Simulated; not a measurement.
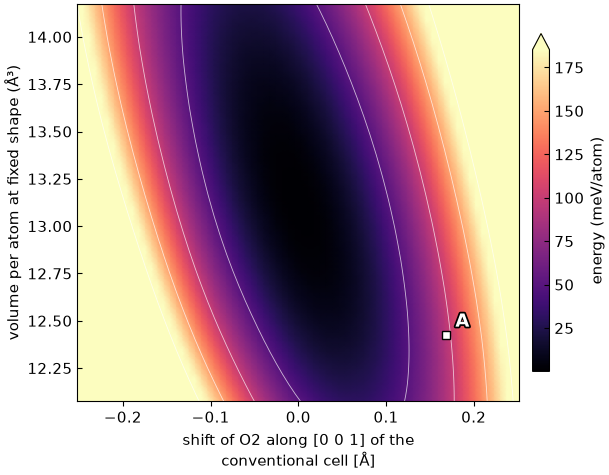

SnO₂ (R-3m, No. 166; 3 atoms in the cell). 
- The energy is mapped over a free internal coordinate and the cell.
- The first coordinate is: shift of O2 along [0 0 1] of the conventional cell, Cartesian (0 0 1), its symmetry partners moved as symmetry demands (measured in the relaxed cell); the second: volume per atom at fixed shape.
- Nothing is relaxed (all other coordinates fixed).
- Grid: 7 × 7 points.
- Points are written as (first, second).
- Energies: meV/atom, counted from the lowest grid point.
- Theory: DFT PBEsol, scalar-relativistic, plane waves, PAW. Settings: cutoff 520 eV, k-mesh 12×12×12, gaussian smearing 0.05 eV, no spin polarisation.

In the figure: a smooth colour map with a few white contour lines, one colour for all values above the top of the scale, the point A. Between grid points the surface is interpolated.

Is A at rest? If not, where is it pushed?

Answer. A, at (0.168 Å, 12.425 Å³), is not a stationary point. The computed force is 1200 meV/atom for each Å towards smaller values of the first coordinate and 26 meV/atom for each Å³ towards smaller values of volume per atom at fixed shape.

PAW datasets: the set soft_1.

Time and hardware: the run behind this (3 atoms in its input) needed 15 min of wall time on one thread of Arm Neoverse N1. The command was `dft run input.yaml --threads 1 --pin off --max-ram 2048MiB --backend cpu --events-out ev --progress --plain --runs-dir out`. The host was shared, and the program was a development build.
